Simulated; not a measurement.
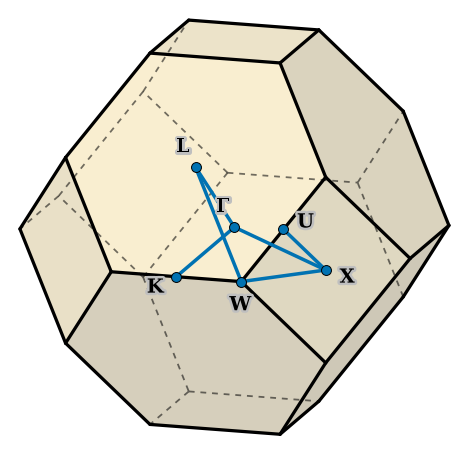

For Si, the end point of a relaxation with DFT PBEsol, scalar-relativistic, plane waves, PAW: the figure shows the first Brillouin zone with its special points and a band path. All values are computed from the atomic coordinates in the standard setting (tolerance 0.002 Å).

Labels and path follow the convention of Hinuma et al. (2017), as computed by seekpath.

Name the Bravais lattice of the crystal.

Answer. A face-centred cubic lattice (cF; extended symbol cF2). The zone is a truncated octahedron in its combinatorial type: 14 faces (6 with 4 edges, 8 with 6 edges), 36 edges, 24 vertices.

In which order does the conventional band path visit the special points?

Answer. Γ–X–U | K–Γ–L–W–X

Run time: a run of the PBEsol cell relaxation behind this (2 atoms in its input) took 1.1 s on 4 threads of Arm Neoverse V2, with a peak memory of 0.32 GiB. The host was shared, so the time is rough. The program was a development build.
